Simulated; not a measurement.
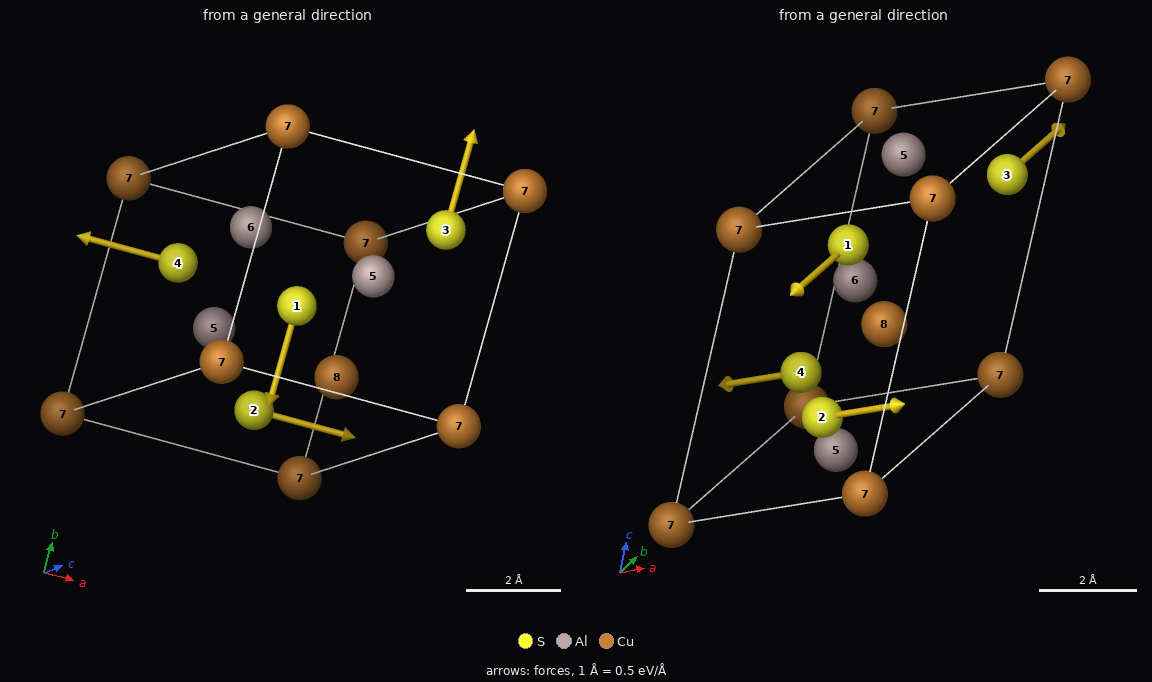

Drawn in the spheres-only manner and seen from two general directions. Thin lines show the simulation cell, with boundary atoms drawn in all their periodic places. The arrows are the computed forces on the atoms.

System: AlCuS2. Setup: DFT, PAW plane waves, PBE; an energy cutoff of 420 eV, a 6×6×6 mesh of k-points, Fermi-Dirac smearing of 0.1 eV, no spin polarisation.

Question: Could this be the end point of a relaxation?

Answer: No. The atoms still feel forces of up to about 0.94 eV/Å, far above a usual threshold of 0.01 to 0.03 eV/Å.

Question: Which atom feels the largest force?

Answer: All S atoms, about 0.94 eV/Å.

This is a structure as deposited in the Crystallography Open Database, scaled to 99.2 % of the listed volume, not relaxed. A calculation with the program used it as input.

Cost: the run behind this (8 atoms in its input) took 2 min (wall time) on one thread (processor not recorded). The program was a development build.
